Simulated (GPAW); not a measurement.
System: fluorite-type CaF$_{2}$, space group Fm-3m (No. 225), 3 atoms in the primitive cell; cubic a = 5.462 Å. Starting point: PBE, GPAW PAW data sets (gpaw-data 1.2.1), no spin polarisation, no spin-orbit coupling, 4×4×4 k mesh, 600 eV cutoff, Fermi-Dirac smearing of 0.001 eV (GPAW 26.7.0). Many-body step: G0W0 with response cutoff 250 eV, frequency model plasmon pole and response bands 365, extrapolated in the response cutoff.

In PBE the smallest gap over these k points is 7.28 eV, with direct gaps of 7.54 eV at Γ and 8.12 eV at X.

What does G0W0 give?

Answer. Over the k points that were corrected, the smallest gap goes from 7.28 eV in PBE (X to Γ) to 10.59 eV in G0W0 (X to Γ), a change of +3.31 eV (+45 %). Counted from the valence top, the lowest empty level moves by +3.31 eV at Γ and +4.69 eV at X: a spread of 1.38 eV on a mean of 4.00 eV, so one scissor shift doesn't describe this level. Only two empty levels a point were corrected, so a higher one could drop under them. The quasiparticle weight (renormalisation factor) lies between 0.80 and 0.89 for the top filled and first empty levels.

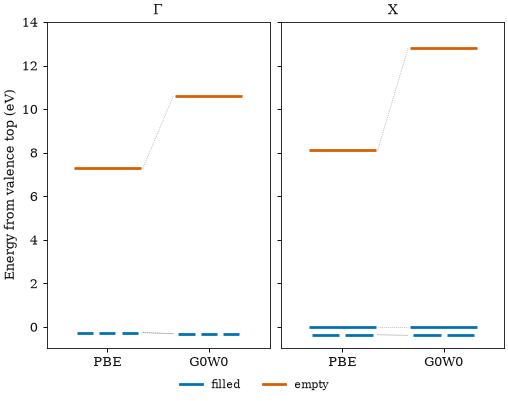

Levels at Γ and X in PBE and in G0W0, each set counted from its own valence top. Degenerate partners of corrected states are drawn at the same energy.

| k point | PBE direct gap (eV) | G0W0 direct gap (eV) |
| --- | --- | --- |
| Γ | 7.54 | 10.90 |
| X | 8.12 | 12.81 |

The k mesh is coarse (spacing up to 0.50 Å⁻¹), so the values aren't converged. The quasiparticle gap is taken among the few k points that were corrected. The long-wavelength limit can be off by a per cent or two. The mesh is finite, so these values aren't fully converged.

The GPAW run behind this (3 atoms in its input) took 40 min of wall time on one thread of Intel Xeon Platinum 8259CL (Skylake/Cascade Lake). The host was shared with other jobs.
